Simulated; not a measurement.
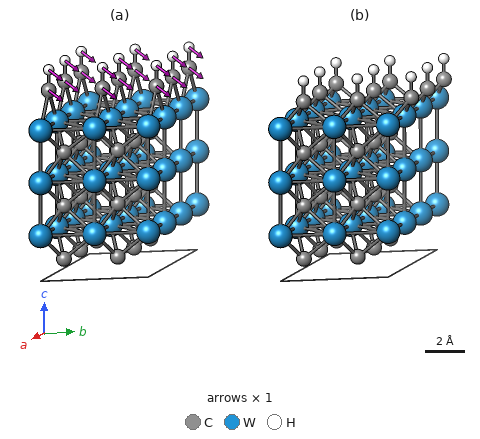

The structure of a slab of composition HW₃C₄ (cut from the P-6m2 phase) before (left) and after (right) a constrained relaxation, at one scale. The purple arrows give the displacements, at their true length.

A ball-and-stick model of the 3 × 2 repeat of the cell, outlined in the plane, without the vacuum, seen slightly off an axis.

Case: CH put at a bridge W-W site. The slab is the (0 0 1) face of WC with CH on it. 3 atoms are held fixed.

Theory: DFT PBEsol, scalar-relativistic, plane waves, PAW.

Input file:
```yaml
crystal:
  lattice:
    - [2.8984136668, 0.0, 0.0]
    - [-1.4492068334, 2.5100998662, 0.0]
    - [0.0, 0.0, 27.1690297583]
  atoms:
    - { symbol: C, position: [0.6666666667, 0.3333333333, 0.3128562218] }
    - { symbol: W, position: [0.0, 0.0, 0.3648936322] }
    - { symbol: C, position: [0.6666666667, 0.3333333333, 0.4169310426] }
    - { symbol: W, position: [0.0, 0.0, 0.4687541669] }
    - { symbol: C, position: [0.6666666667, 0.3333333333, 0.5218773241] }
    - { symbol: W, position: [0.0, 0.0, 0.5716141253] }
    - { symbol: C, position: [0.5, 1.0, 0.6415466925] }
    - { symbol: H, position: [0.5, 1.0, 0.6820339683] }
basis:
  ecutwfc: 420
kpoints:
  mp_grid: { grid: [12, 12, 1] }
hamiltonian:
  xc: pbesol
scf:
  occupations: { method: gaussian, width: 0.1 }
output:
  forces: true
  eigenvalues: true
relax:
  adjacent_minimum: "off"
  f_tol: 0.03
  max_steps: 70
  constraints: [{ sites: [0, 1, 2] }]
efield:
  axis: 3
  dipole_correction: true
```

**Describe what moved and what it gained.**

The largest moves, 0.99 Å, are those of C7 and H8. C7 goes at 56° to the normal (−c side). Largest moves by element: C 0.99 Å, H 0.99 Å, W 0.09 Å. The cell stays as it was. Among the contacts that change: W6–C7 3.148 → 2.093 Å, W6–C7 (another image) 2.390 → 2.089 Å, C5–W6 2.151 → 2.235 Å, W4–W6 2.795 → 2.857 Å. New near contacts form: W6–C7 (3.15 → 2.09 Å). Among the angles between lasting bonds that change: W6–C7–H8 142.7° → 126.6°, W6–C7–W6 74.7° → 87.9°, W6–C5–W6 84.7° → 80.9°. The energy falls by 2.043 eV per cell of the calculation in 8 accepted moves (9 points after the start). The largest force component left free by the constraints goes from 5.2 to 0.028 eV/Å. The line search rejected the trial step at point 8 of the run, counted from 0.

Limits of the set-up: the periodic images lie only 2.9 Å apart, so the values are limited by the cell's size.

Cost: the PBEsol relaxation behind this (8 atoms in its input) took 4.3 min (wall time) on one thread (processor not recorded). The program was a development build.
